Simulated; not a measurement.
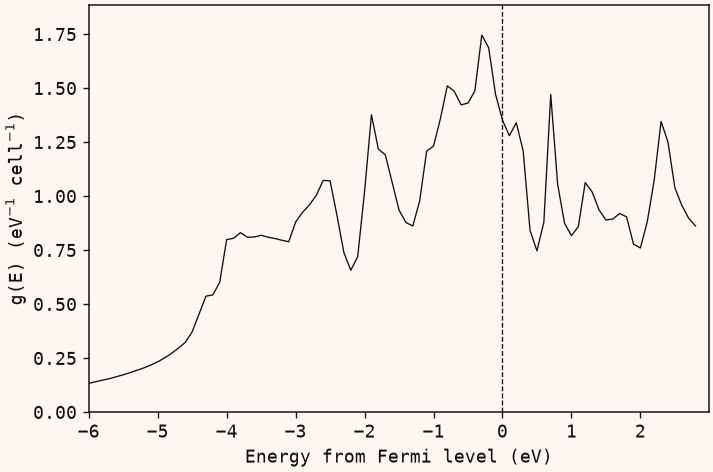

Density of states. Energies are counted from the Fermi level.

System: fcc Ta, space group Fm-3m (No. 225), 1 atom in the primitive cell, volume scaled by a factor 1.04.

```cif
data_structure
_symmetry_space_group_name_H-M 'Fm-3m'
_symmetry_Int_Tables_number 225
_cell_length_a 4.2755
_cell_length_b 4.2755
_cell_length_c 4.2755
_cell_angle_alpha 90.000
_cell_angle_beta 90.000
_cell_angle_gamma 90.000
_cell_volume 78.16
loop_
_atom_site_label
_atom_site_type_symbol
_atom_site_symmetry_multiplicity
_atom_site_Wyckoff_symbol
_atom_site_fract_x
_atom_site_fract_y
_atom_site_fract_z
_atom_site_occupancy
Ta1 Ta 4 a 0.00000 0.00000 0.00000 1
```

RPBE with D3(BJ) dispersion, built-in PAW, spin-orbit coupling, no magnetisation, 11×11×11 k mesh in the self-consistent step, 420 eV cutoff, Fermi-Dirac smearing of 0.05 eV.

Metal or insulator, and how many states lie at the Fermi level?

Answer. It is a metal. The density of states at the Fermi level is about 1.4 per eV and cell (mean within 0.25 eV).

The density of states comes from the program's own step for it, whose mesh and broadening can differ from those of the self-consistent step. The potentials were made for another functional. The cell is at −42 GPa in this functional. This isn't the form of Ta at room conditions, which is bcc.

Time and hardware: the run behind this took 6.3 s of wall time on 2 threads of Arm Neoverse V1. The host was shared with other jobs. The program was a development build.
